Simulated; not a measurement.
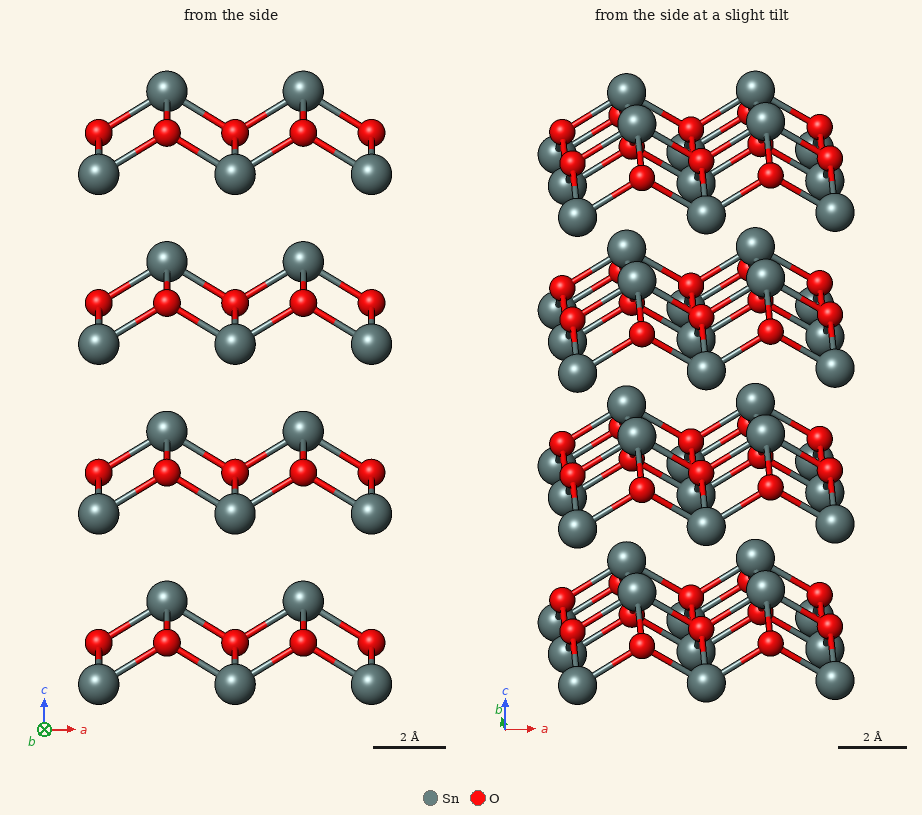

A ball-and-stick picture of a periodic slab, seen from the side and from the side at a slight tilt. The surface normal points up in side views; the vacuum is left out. 2×2 cells are drawn in the plane, with atoms at the edges repeated.

The cell holds 8 Sn, 8 O. The slab was cut from bulk SnO (Cmce).

Question: With which atoms do the two faces end?

Answer: The top face ends in Sn, the bottom face in Sn. The two faces are alike.

Question: How thick is it?

Answer: About 17 Å from the lowest to the highest atom.

Question: What is the order of the atomic planes, starting from the top?

Answer: Twelve planes: Sn / O / Sn / Sn / O / Sn / Sn / O / Sn / Sn / O / Sn.

Question: What is the orientation of the surface?

Answer: (0 0 1).

The numbers come from an electronic-structure code, DFT PBE+D3(BJ), scalar-relativistic, plane waves, PAW, using plane-wave cutoff 420 eV, k-grid 9×9×1, Gaussian smearing of 0.1 eV, no spin polarisation.

Question: Give the band edges against the vacuum level at the top face.

Answer: The valence edge lies 4.22 eV below it (ionisation potential) and the conduction edge 3.77 eV (electron affinity). These are Kohn-Sham band edges, only estimates of the true removal and addition energies, and on cut faces they can belong to dangling-bond states in place of the bulk bands.

The starting point was a structure based on an entry of the Crystallography Open Database, from which, or from its relaxed cell, a slab was cut. The atoms were relaxed in a fixed cell with the program, DFT PBE+D3(BJ), scalar-relativistic, plane waves, PAW.

The PBE+D3(BJ) relaxation behind this (16 atoms in its input) took 3.5 min on 2 threads of Intel Xeon 6975P-C (Granite Rapids), with a peak memory of 1.3 GiB. The command was `dft run input.yaml --threads 2 --pin off --max-ram 5120MiB --backend cpu --events-out ev --progress --plain --runs-dir out`. The host was shared, and the program was a development build.
